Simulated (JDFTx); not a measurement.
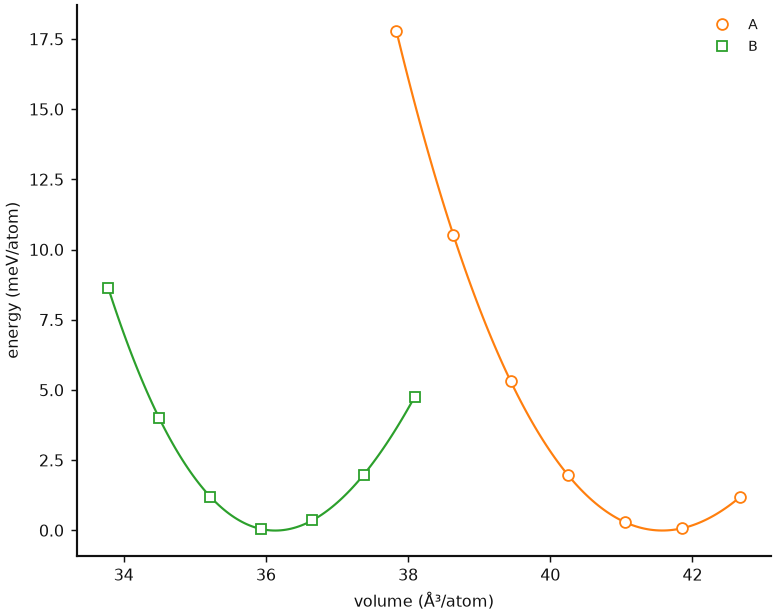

The figure compares two calculations of the energy against volume, each curve from its own zero. The first is for KBr, space group Fm-3m (No. 225).

The cell holds 2 atoms.

Calculation (JDFTx 1.7.0 (patched build)): plane-wave DFT, no spin polarisation; energies at scaled volumes of the given cell, shape and fractions fixed, counted from the fit's minimum, third-order Birch-Murnaghan fit. Level: r2SCAN.

k mesh 6×6×6; occupations Fermi–Dirac; smearing width 0.05 eV; potentials SG15 PBE 1.2; wave cutoff 1088 eV; density cutoff 8708 eV.

In the second, K is replaced by Rb on all its sites, which gives RbBr in the same structure. The second calculation uses k mesh 5×5×5.

> Which of A and B is the second calculation, and what did the change do?

A. The equilibrium volume rises from 36.13 to 41.58 Å³/atom (+15 %) and the bulk modulus falls from 15.9 to 14.0 GPa (−12 %).

For KBr, limits of the calculation: metagga forces on grid.

For RbBr, limits of the calculation: coarse mesh; metagga forces on grid.

V0 and the bulk modulus come from third-order Birch–Murnaghan fits.
